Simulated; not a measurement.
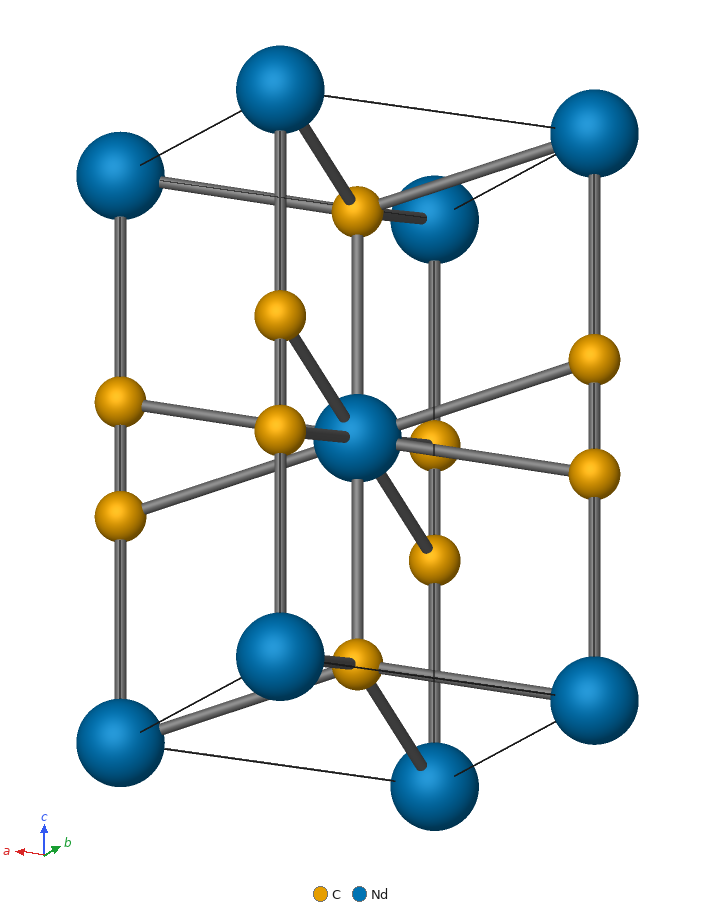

We look at a ball-and-stick model of the crystal from a general direction. The frame is the conventional unit cell; atoms at its boundary are shown with their periodic copies.

Q: Formula?

A: NdC$_{2}$. The cell holds 2 Nd, 4 C, counting shared atoms by their share.

Q: Give the crystal system and centring.

A: Body-centred tetragonal.

Q: Which space group does it belong to?

A: I4/mmm (No. 139), with C on 4e and Nd on 2a.

Q: Describe the environment of the Nd atoms.

A: Each Nd has ten C.

Q: How do the bonded atoms link up through the crystal?

A: The bonds build a three-dimensional framework.

The geometry is that of a structure as deposited in the Crystallography Open Database, scaled to 101.5 % of the listed volume, without relaxation. It went into a calculation with the program.

The run behind this (6 atoms in its input) took 4.6 min on one thread (processor not recorded). The program was a development build.
